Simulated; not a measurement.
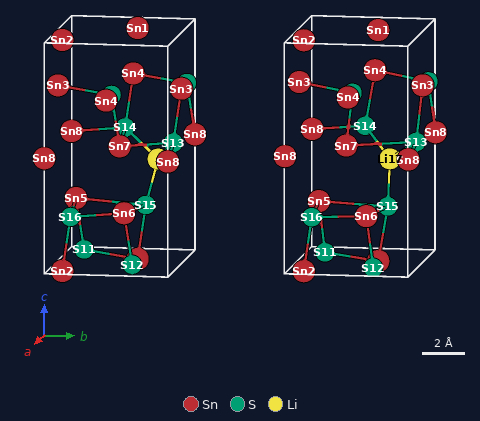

Two geometries of a defect cell of composition LiSn$_{8}$S$_{8}$ (cell charge +1), drawn at one scale. One is the start of a relaxation, the other its converged end. Style: ball-and-stick. Shown: the cell of the calculation (origin shifted), slightly off an axis.

The calculation used an electronic-structure code, DFT PBE, scalar-relativistic, plane waves, PAW. (plane-wave cutoff 420 eV; k-point mesh 3 × 3 × 2; occupations gaussian; smearing width 0.02 eV; mesh shifted by (0, 0, 0.5); no spin polarisation; atoms relaxed in a fixed cell; force threshold 0.02 eV/Å; at most 60 steps)

Which of the two is the end point?

Answer. The right one is the relaxed one. Case: Li interstitial, charge +1, atoms relaxed. Over 10 geometry steps the energy falls by 0.960 eV per cell of the calculation. Largest force component: 1.9 eV/Å at the start, 0.016 eV/Å at the end. A Sn atom moves most: 0.80 Å roughly along [1 −1 0]. By element the largest moves are Sn 0.80 Å, Li 0.56 Å, S 0.16 Å. The cell stays as it was. Among the contacts that change: S–Sn 3.390 → 2.639 Å, S–Sn 2.684 → 3.394 Å, Li–Sn 2.330 → 2.870 Å, Li–Sn 2.523 → 2.771 Å. Among the angles between lasting bonds that change: Sn–S–Li 68.5° → 82.8°, Sn–S–Li 135.3° → 123.9°, Sn–S–Sn 103.8° → 92.8°.

Limits of the set-up: the periodic images lie only 6.0 Å apart, so the values are limited by the cell's size; the cell is charged, on a uniform background, and energies carry no finite-size correction.

Time and hardware: the PBE relaxation behind this (17 atoms in its input) took 2.7 min (wall time) on 4 threads of Arm Neoverse V1, with a peak memory of 1.2 GiB. Command: `dft run input.yaml --threads 4 --pin off --max-ram 10240MiB --backend cpu --events-out ev --progress --plain --runs-dir out`. The host was shared, so the time is rough. The program was a development build.
